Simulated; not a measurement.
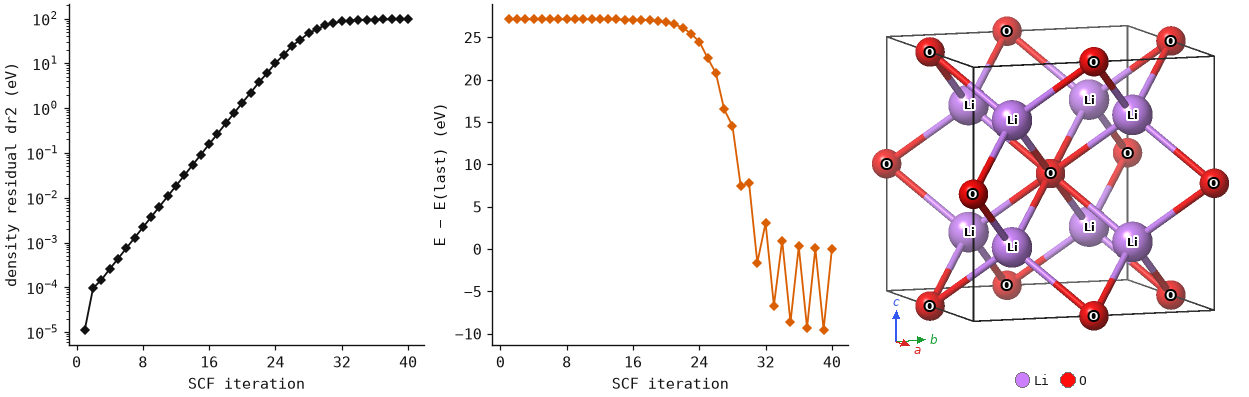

Beside the plot: the structure in its conventional cell.

Plot: SCF iterations of a calculation: density residual dr2, Harris–Foulkes energy less its last value. The run: Li$_{2}$O (Fm-3m, 3 atoms in the cell), by the program, DFT, PBE, PAW, plane waves, scalar-relativistic; cutoff 420 eV, 8×8×8 k-mesh, Fermi–Dirac smearing of 0.1 eV. The starting density is a sum of atomic densities corrected by a trained network, so the first residual is already small.

The run gave up at step 40 without converging. The residual first climbs from 1.1 × 10⁻⁵. In the end the energy jumps back and forth between two values on alternate steps while the residual stays near 90, so the iteration is locked in a two-step cycle. The residual starts near 10⁻⁵ and ends near 100 eV. Plain linear mixing keeps no history, and a step this large overcorrects the density each time, so the error isn't damped. This run used: linear mixing, beta 0.7, no preconditioner. The same cell with default SCF settings converged in 6 iterations.

Of two timed runs behind this (inputs of 3 atoms; 1 unconverged or failed), the shorter lasted 1.1 s of wall time and the longer 3.8 s, on 2 threads (processor not recorded). The program was a development build.
